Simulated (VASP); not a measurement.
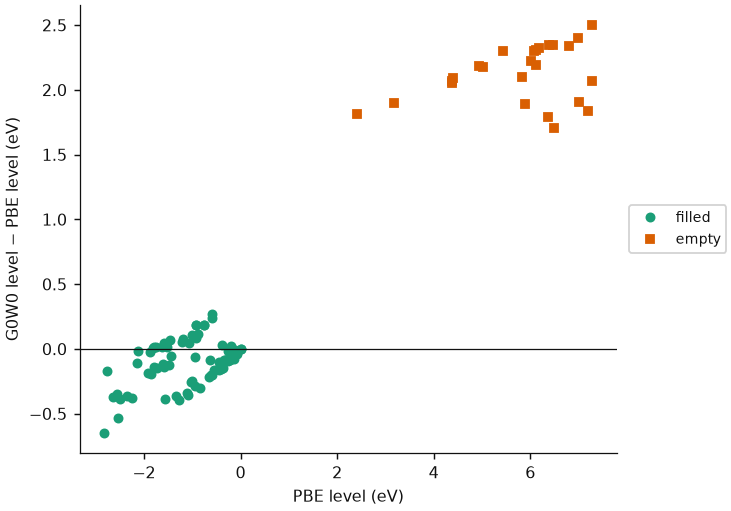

Change of each level from PBE to G0W0 against its PBE energy, both sets counted from their own valence top.

System: MgZnO$_{2}$, space group R-3m, 4 atoms in the primitive cell; a = 3.044 Å, c = 14.839 Å (hexagonal axes). Starting point: PBE, VASP PAW PBE potentials, release 64 (Zn_GW, Mg_GW, O_GW), no spin polarisation, no spin-orbit coupling, 5×5×5 k mesh, 500 eV cutoff, Gaussian smearing of 0.01 eV (VASP). Many-body step: G0W0 with cutoff of the response function 100 eV, frequency points 48, empty bands 90 and GW iterations 1.

What does G0W0 do to the gap?

Over the k points that were corrected, the smallest gap goes from 2.41 eV in PBE ((0.40, 0.40, 0.40) to Γ) to 4.22 eV in G0W0 ((0.40, 0.40, 0.40) to Γ), a change of +1.81 eV (+75 %).

Is the correction a rigid shift of the empty levels?

Counted from the valence top, the lowest empty level moves by +1.81 eV at Γ, +1.90 eV at (0.20, 0.20, 0.20) and +2.09 eV at (0.40, 0.40, 0.40); over the 19 points that were corrected the shifts run from +1.81 to +2.50 eV: a spread of 0.69 eV on a mean of 2.21 eV, so one scissor shift doesn't describe this level. The top filled level also moves against the valence top, by −0.22 eV at (−0.40, 0.20, 0.00).

What are the quasiparticle weights at the band edges?

The quasiparticle weight (renormalisation factor) lies between 0.76 and 0.82 for the top filled and first empty levels.

| k point | PBE direct gap (eV) | G0W0 direct gap (eV) |
| --- | --- | --- |
| Γ | 2.71 | 4.54 |
| (0.20, 0.20, 0.20) | 3.31 | 5.23 |
| (0.40, 0.40, 0.40) | 4.41 | 6.50 |

The k mesh is coarse (spacing up to 0.48 Å⁻¹), so the values aren't converged. Bands, screening cutoff and mesh are small and nothing is extrapolated, so the quasiparticle values aren't converged. An odd mesh through Γ misses points on the zone boundary, where band edges often lie. The cell comes from a database of computed structures, and whether it is the stable form of this composition wasn't checked.

Time and hardware: the VASP run behind this (4 atoms in its input) took 18 min (wall time) on one MPI rank of AMD EPYC 9R45 (Zen 5). The command was `mpirun -np 1 vasp_std > vasp.out`. The host was shared with other jobs.
